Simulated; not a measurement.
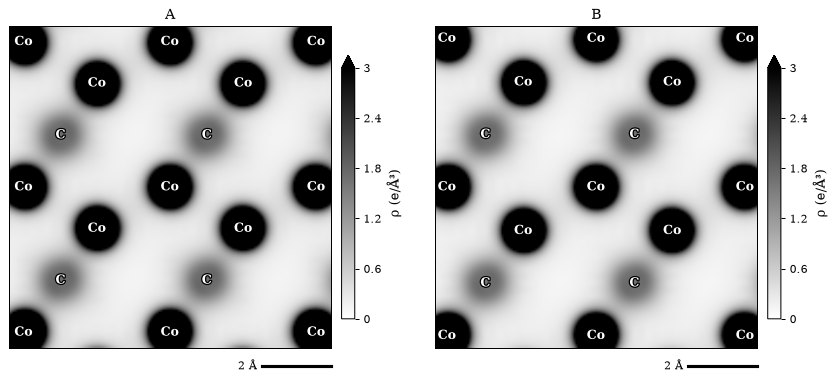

Co2C. The valence charge density (pseudo) of two cells that differ in size, on the (001) plane of each (indices in the axes of the calculation cell), at one length scale and on one colour scale: B has 8.8 Å³ an atom and A 8.3.

Space group Pnnm; computed without spin polarisation.

These are results of DFT PBEsol, scalar-relativistic, plane waves, PAW, not measurements.

In a PAW calculation such maps are meaningful between the atoms, not at the nuclei.

**What changes from the larger cell to the smaller?**

From the larger cell to the smaller, Co–C goes from 1.88 to 1.84 Å, and the density at its midpoint from 0.92 to 1 e/Å³; the pressure goes from 0.0 to 21 GPa.

Timing: of two timed runs behind this (inputs of 6 atoms), the shorter took 2.2 min of wall time and the longer 2.9 min, on one thread of Arm Neoverse V1 or Arm Neoverse V2. The hosts were shared, and the program was a development build.
